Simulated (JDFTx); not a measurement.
Single-point calculation at one volume of an equation of state of SiC

- system: SiC (F-43m, 2 atoms in the cell)
- method: Kohn-Sham DFT of a periodic cell, PBEsol, PseudoDojo-SR-PBEsol-0.4.1-standard, no spin polarisation (JDFTx 1.7.0 (patched build))

The structure derives from an entry of the Crystallography Open Database. It belongs to a series of runs on one base structure; here: volume scaled by 1.02.

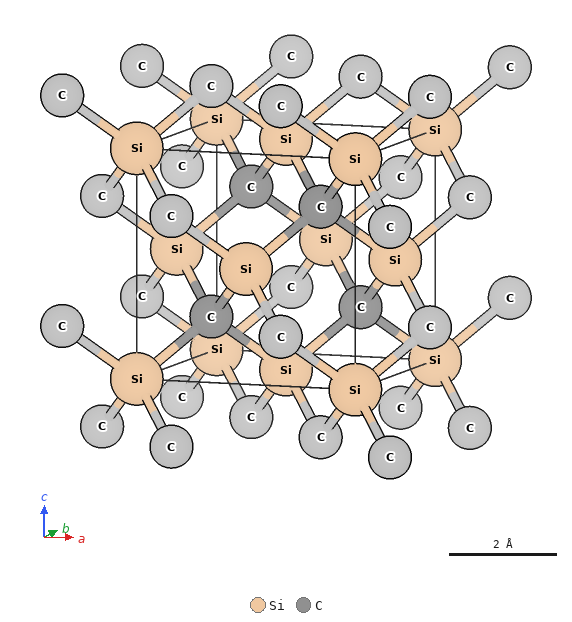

**Figure 1.** The input geometry (ball-and-stick view of the cell 4 times as large as that of the calculation, set on its symmetry axes, seen slightly off an axis; neighbours outside the cell are drawn fainter). An atom can appear more than once, as a periodic image.

**Results in brief**

```json
{"quantity": "outcome", "value": "converged"}
{"quantity": "space group (tolerance 0.01 Å)", "value": "F-43m (216)"}
{"quantity": "electrons treated", "value": "8"}
{"quantity": "free energy", "value": "−264.0392 eV"}
{"quantity": "gap on the k-point mesh", "value": "1.26 eV"}
{"quantity": "pressure", "value": "−4.33 GPa"}
{"quantity": "largest force (length of the vector)", "value": "under 0.001 eV/Å"}
{"quantity": "hardware", "value": "1 thread of Arm Neoverse V2, 24 GiB of memory available, shared host"}
{"quantity": "wall time", "value": "30 s"}
{"quantity": "peak memory", "value": "0.08 GiB"}
```

**Input file**
```
lattice \
    0.0000000000     2.1934308841     2.1934308841 \
    2.1934308841     0.0000000000     2.1934308841 \
    2.1934308841     2.1934308841     0.0000000000
latt-scale 1.889726124626 1.889726124626 1.889726124626
coords-type Lattice
ion Si     0.0000000000     0.0000000000     0.0000000000 1
ion C      0.7500000000     0.7500000000     0.7500000000 1

ion-species pseudo/Si.upf
ion-species pseudo/C.upf
elec-cutoff 41 328
elec-ex-corr gga-PBEsol
kpoint-folding 10 10 10
elec-smearing Fermi 0.0018374661
elec-n-bands 9
electronic-SCF nIterations 100 energyDiffThreshold 1e-09
electronic-minimize nIterations 30 energyDiffThreshold 1e-7
forces-output-coords Cartesian

dump-name run.$VAR
dump End Ecomponents EigStats BandEigs Kpoints Forces Stress
```

Launch command:
```bash
jdftx -c 1 -i SiC.in -o SiC.out
```

**Log**
```
*************** JDFTx 1.7.0 (patched build) ***************

Input parsed successfully to the following command list (including defaults):
[... the input with its defaults ...]

---------- Setting up symmetries ----------

Found 48 point-group symmetries of the bravais lattice
Found 24 space-group symmetries with basis
Applied RMS atom displacement 0 bohrs to make symmetries exact.

---------- Initializing the Grid ----------
R =
[            0      4.14498      4.14498  ]
[      4.14498            0      4.14498  ]
[      4.14498      4.14498            0  ]
unit cell volume = 142.429
G =
[  -0.757926   0.757926   0.757926  ]
[   0.757926  -0.757926   0.757926  ]
[   0.757926   0.757926  -0.757926  ]
Minimum fftbox size, Smin = [  48  48  48  ]
Chosen fftbox size, S = [  48  48  48  ]

---------- Initializing tighter grid for wavefunction operations ----------
R =
[            0      4.14498      4.14498  ]
[      4.14498            0      4.14498  ]
[      4.14498      4.14498            0  ]
unit cell volume = 142.429
G =
[  -0.757926   0.757926   0.757926  ]
[   0.757926  -0.757926   0.757926  ]
[   0.757926   0.757926  -0.757926  ]
Minimum fftbox size, Smin = [  36  36  36  ]
Chosen fftbox size, S = [  36  36  36  ]

---------- Exchange Correlation functional ----------
Initalized PBEsol GGA exchange.
Initalized PBEsol GGA correlation.

---------- Setting up pseudopotentials ----------
Width of ionic core gaussian charges (only for fluid interactions / plotting) set to 0

Reading pseudopotential file 'pseudo/Si.upf':
  'Si' pseudopotential, 'PBESOL' functional
  Generated using ONCVPSP code by D. R. Hamann
  4 valence electrons, 2 orbitals, 6 projectors, 1001 radial grid points, with lMax = 2
    3S    l: 0   occupation:  2.0   eigenvalue: -0.395742
    3P    l: 1   occupation:  2.0   eigenvalue: -0.149099
  Core radius for overlap checks: 1.86 bohrs.

Reading pseudopotential file 'pseudo/C.upf':
  'C' pseudopotential, 'PBESOL' functional
  Generated using ONCVPSP code by D. R. Hamann
  4 valence electrons, 2 orbitals, 4 projectors, 1001 radial grid points, with lMax = 1
    2S    l: 0   occupation:  2.0   eigenvalue: -0.501565
    2P    l: 1   occupation:  2.0   eigenvalue: -0.192331
  Core radius for overlap checks: 1.21 bohrs.

Initialized 2 species with 2 total atoms.

Folded 1 k-points by 10x10x10 to 1000 k-points.

---------- Setting up k-points, bands, fillings ----------
Adding inversion symmetry to k-mesh for non-inversion-symmetric unit cell.
Reduced to 47 k-points under symmetry.
Computing the number of bands and number of electrons
Calculating initial fillings.
nElectrons:   8.000000   nBands: 9   nStates: 47

----- Setting up reduced wavefunction bases (one per k-point) -----
average nbasis = 1785.659 , ideal nbasis = 1785.946

---------- Setting up ewald sum ----------
Optimum gaussian width for ewald sums = 1.882580 bohr.
Real space sum over 1331 unit cells with max indices [  5  5  5  ]
Reciprocal space sum over 2197 terms with max indices [  6  6  6  ]

---------- Allocating electronic variables ----------
Initializing wave functions:  linear combination of atomic orbitals
Note: number of bands (9) exceeds available atomic orbitals (8)
Si pseudo-atom occupations:   s ( 2 )  p ( 2 )
C pseudo-atom occupations:   s ( 2 )  p ( 2 )
	FillingsUpdate:  mu: +0.485049981  nElectrons: 8.000000
LCAOMinimize: Iter:   0  F: -9.5337414076470193  |grad|_K:  1.049e-02  alpha:  1.000e+00
	FillingsUpdate:  mu: +0.424856403  nElectrons: 8.000000
LCAOMinimize: Iter:   1  F: -9.6249549407930601  |grad|_K:  1.785e-04  alpha:  4.189e-01  linmin: -4.739e-01  cgtest:  8.053e-01
LCAOMinimize: Encountered beta<0, resetting CG.
[... 6 lines of inner loops ...]
LCAOMinimize: Iter:   4  F: -9.6249905437229337  |grad|_K:  4.808e-07  alpha:  7.728e-01  linmin:  2.592e-06  cgtest:  1.308e-05
	FillingsUpdate:  mu: +0.423525098  nElectrons: 8.000000
LCAOMinimize: Iter:   5  F: -9.6249905439570664  |grad|_K:  1.377e-08  alpha:  5.320e-01  linmin:  2.565e-03  cgtest: -6.435e-03
LCAOMinimize: Converged (|Delta F|<1.000000e-06 for 2 iters).

-------- Electronic minimization -----------
Will mix electronic density at each iteration.
	FillingsUpdate:  mu: +0.423525098  nElectrons: 8.000000
	FillingsUpdate:  mu: +0.360903672  nElectrons: 8.000000
SCF: Cycle:  0   F: -9.701873479592662   dF: -7.688e-02   |Residual|: 5.729e-02   |deigs|: 1.712e-01
	FillingsUpdate:  mu: +0.359871766  nElectrons: 8.000000
SCF: Cycle:  1   F: -9.703130118102534   dF: -1.257e-03   |Residual|: 3.119e-02   |deigs|: 1.284e-02
	FillingsUpdate:  mu: +0.360806598  nElectrons: 8.000000
SCF: Cycle:  2   F: -9.703233693191574   dF: -1.036e-04   |Residual|: 4.721e-03   |deigs|: 3.552e-03
	FillingsUpdate:  mu: +0.361622922  nElectrons: 8.000000
SCF: Cycle:  3   F: -9.703254409342140   dF: -2.072e-05   |Residual|: 3.435e-03   |deigs|: 1.311e-03
	FillingsUpdate:  mu: +0.361535716  nElectrons: 8.000000
SCF: Cycle:  4   F: -9.703260812911786   dF: -6.404e-06   |Residual|: 8.183e-04   |deigs|: 3.262e-04
	FillingsUpdate:  mu: +0.361541040  nElectrons: 8.000000
SCF: Cycle:  5   F: -9.703261017176290   dF: -2.043e-07   |Residual|: 4.350e-04   |deigs|: 1.844e-04
	FillingsUpdate:  mu: +0.361566386  nElectrons: 8.000000
SCF: Cycle:  6   F: -9.703261192488789   dF: -1.753e-07   |Residual|: 1.208e-04   |deigs|: 1.541e-04
	FillingsUpdate:  mu: +0.361572048  nElectrons: 8.000000
SCF: Cycle:  7   F: -9.703261206273657   dF: -1.378e-08   |Residual|: 2.744e-05   |deigs|: 1.394e-04
	FillingsUpdate:  mu: +0.361576192  nElectrons: 8.000000
SCF: Cycle:  8   F: -9.703261208473840   dF: -2.200e-09   |Residual|: 1.028e-05   |deigs|: 1.201e-04
	FillingsUpdate:  mu: +0.361576281  nElectrons: 8.000000
SCF: Cycle:  9   F: -9.703261209133707   dF: -6.599e-10   |Residual|: 8.769e-06   |deigs|: 1.607e-04
	FillingsUpdate:  mu: +0.361575947  nElectrons: 8.000000
SCF: Cycle: 10   F: -9.703261209342807   dF: -2.091e-10   |Residual|: 4.213e-06   |deigs|: 1.560e-04
SCF: Converged (|Delta E|<1.000000e-09 for 2 iters).

Setting wave functions to eigenvectors of Hamiltonian

# Stress tensor in Cartesian coordinates [Eh/a0^3]:
[  0.000147254            0            0  ]
[            0  0.000147254            0  ]
[            0            0  0.000147254  ]

# Ionic positions in lattice coordinates:
ion Si   0.000000000000000   0.000000000000000   0.000000000000000 1
ion C   0.750000000000000   0.750000000000000   0.750000000000000 1

# Forces in Cartesian coordinates:
force Si   0.000000000000000  -0.000000000000000  -0.000000000000000 1
force C  -0.000000000000000  -0.000000000000000   0.000000000000000 1

# Energy components:
   Eewald =      -10.3967561881613797
       EH =        1.1531887465726949
     Eloc =       -3.3985927799386046
      Enl =        0.3023017618486704
      Exc =       -3.7382419044400406
 Exc_core =        0.5526278949913059
       KE =        5.8222112613554744
-------------------------------------
     Etot =       -9.7032612077718774
       TS =        0.0000000015709307
-------------------------------------
        F =       -9.7032612093428074

IonicMinimize: Iter:   0  F: -9.703261209342807  |grad|_K:  1.224e-35
IonicMinimize: Converged (|grad|_K<1.000000e-04).

#--- Lowdin population analysis ---
# oxidation-state Si +1.053
# oxidation-state C -0.983

Dumping 'run.eigStats' ...
	eMin: -0.223697 at state 0 ( [ +0.000000 +0.000000 +0.000000 ] spin 0 )
	HOMO: +0.337775 at state 0 ( [ +0.000000 +0.000000 +0.000000 ] spin 0 )
	mu  : +0.361576
	LUMO: +0.383988 at state 30 ( [ +0.000000 +0.500000 +0.500000 ] spin 0 )
	eMax: +0.917308 at state 5 ( [ +0.000000 +0.000000 +0.500000 ] spin 0 )
	HOMO-LUMO gap: +0.046213
	Optical gap  : +0.163017 at state 30 ( [ +0.000000 +0.500000 +0.500000 ] spin 0 )
Done!
```

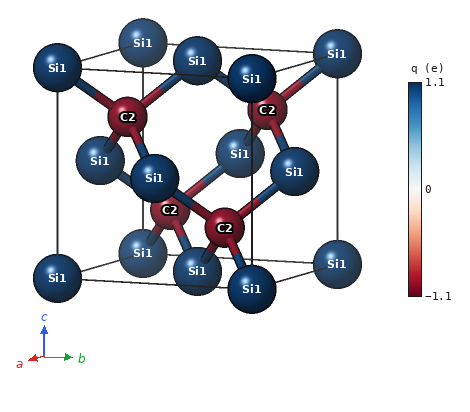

**Figure 2.** Löwdin charges, as the colour of each atom (ball-and-stick view of the cell 4 times as large as that of the calculation, set on its symmetry axes, seen slightly off an axis; atoms are numbered from 1 in the order of the input). By element: Si +1.05 and C −0.98 e.
